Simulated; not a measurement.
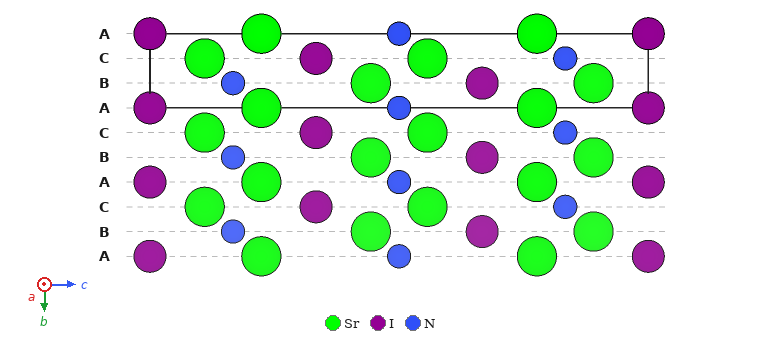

Projection along an edge of the hexagonal mesh, stacking direction c to the right. The dashed lines mark the three columns A (0, 0), B (1/3, 2/3) and C (2/3, 1/3). The sequence starts with the first layer at or above the cell's origin.

System Sr₂IN (space group R-3m, No. 166); source of the atomic positions: coordinates from a relaxation with DFT, PBE-D4, plane waves, PAW.

### List the layers of one repeat.

I(A) – Sr(C) – N(B) – Sr(A) – I(C) – Sr(B) – N(A) – Sr(C) – I(B) – Sr(A) – N(C) – Sr(B) (twelve layers in 23.17 Å).

Heights of the layers:

| layer | atoms (column) | height (Å) | to next (Å) |
| --- | --- | --- | --- |
| 1 | I(A) | 0.00 | 2.55 |
| 2 | Sr(C) | 2.55 | 1.32 |
| 3 | N(B) | 3.86 | 1.32 |
| 4 | Sr(A) | 5.18 | 2.55 |
| 5 | I(C) | 7.72 | 2.55 |
| 6 | Sr(B) | 10.27 | 1.32 |
| 7 | N(A) | 11.59 | 1.32 |
| 8 | Sr(C) | 12.90 | 2.55 |
| 9 | I(B) | 15.45 | 2.55 |
| 10 | Sr(A) | 18.00 | 1.32 |
| 11 | N(C) | 19.31 | 1.32 |
| 12 | Sr(B) | 20.63 | 2.55 |

Time and hardware: the PBE-D4 relaxation behind this (4 atoms in its input) took 64 s on 2 threads of Arm Neoverse N1, with a peak memory of 0.47 GiB. The host was shared with other jobs. The program was a development build.
